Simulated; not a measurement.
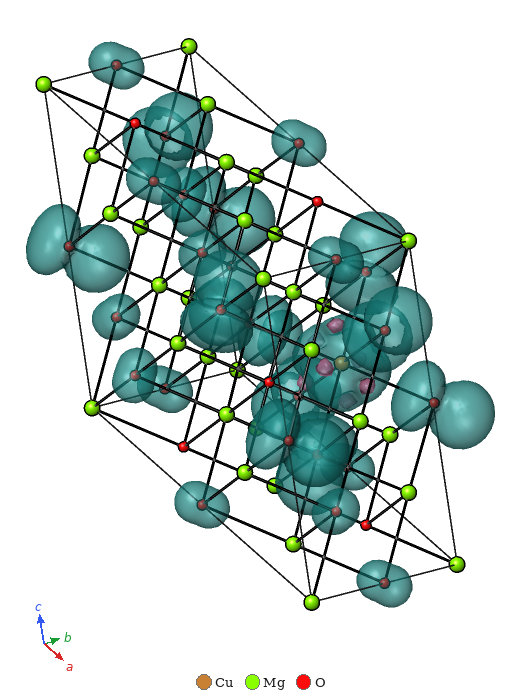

*Mg15CuO16 (cell with a defect). Isosurfaces of the spin density (up minus down) at +0.004 (teal) and −0.004 e/Å³ (pink), seen slightly off an axis. Sticks mark near contacts.*

Spin-polarised.

All numbers below come from an electronic-structure code, DFT PBE, scalar-relativistic, plane waves, PAW.

The density is the valence pseudo-density of a PAW calculation; it isn't the true density close to the nuclei.

> Where is the spin, and how is it ordered?

The spin density sits on Cu: +0.6 μB in one cell of 32 atoms, with smaller moments on other sites: O (up to +0.06 μB): a single local moment. The cell of the calculation (32 atoms) carries 1.0 μB of net spin moment.

Run time: a run of the PBE relaxation behind this (32 atoms in its input) took 25 s (wall time) on 4 threads of Arm Neoverse N1, with a peak memory of 1.1 GiB. The host was shared, and the program was a development build.
